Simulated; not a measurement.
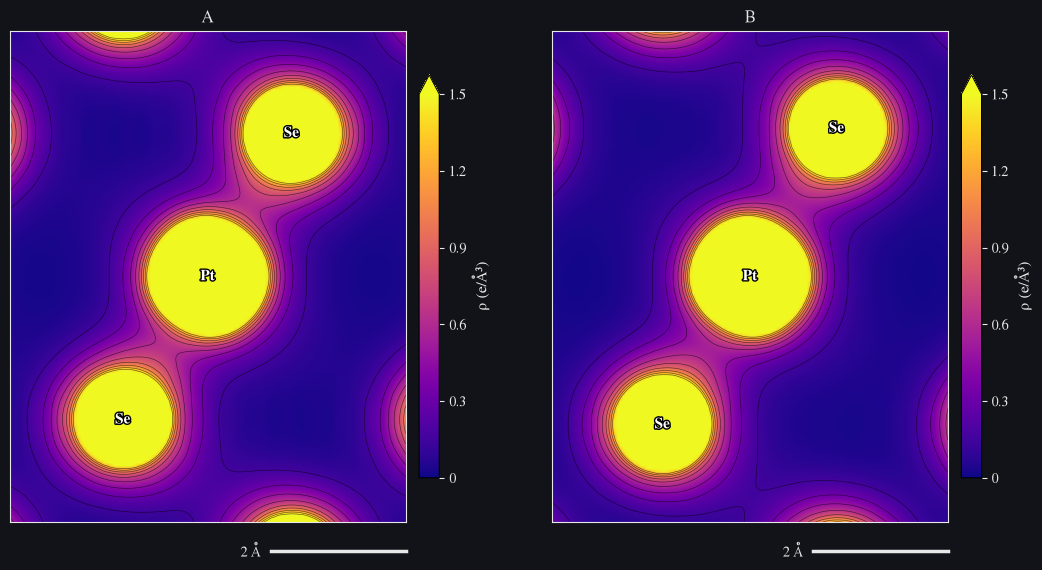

PtSe₂. The valence electron density of two cells that differ in size, on the (110) plane of each (indices in the axes of the calculation cell), at one length scale and on one colour scale; one has 19.5 and the other 21.5 Å³ an atom.

The calculation used Kohn-Sham DFT of a periodic cell, RPBE, built-in PAW.

Core electrons are frozen (PAW), and the valence fields are smoothed inside the atomic spheres.

The larger cell:

```
CELL_PARAMETERS angstrom
3.79704 0.00000 0.00000
-1.89852 3.28833 0.00000
0.00000 0.00000 5.16128
ATOMIC_POSITIONS crystal
Pt 0.00000 0.00000 0.00000
Se 0.66667 0.33333 0.75000
Se 0.33333 0.66667 0.25000
```

The smaller cell: a = 3.674 Å, b = 3.674 Å, c = 4.994 Å, α = 90.00°, β = 90.00°, γ = 120.00°.

Which is the denser cell? Describe the effect of the change.

Answer. Panel A is the smaller cell, by 9 % in volume. From the larger cell to the smaller, Pt–Se goes from 2.54 to 2.46 Å, and the density at its midpoint from 0.55 to 0.64 e/Å³; the pressure goes from 2.2 to 16 GPa.

Run times: of two timed runs behind this (RPBE single point; inputs of 3 atoms), the shorter needed 2.1 s of wall time and the longer 2.6 s, on 2 threads of Intel Xeon at 2.6 GHz (Ice Lake). The hosts were shared with other jobs. The program was a development build.
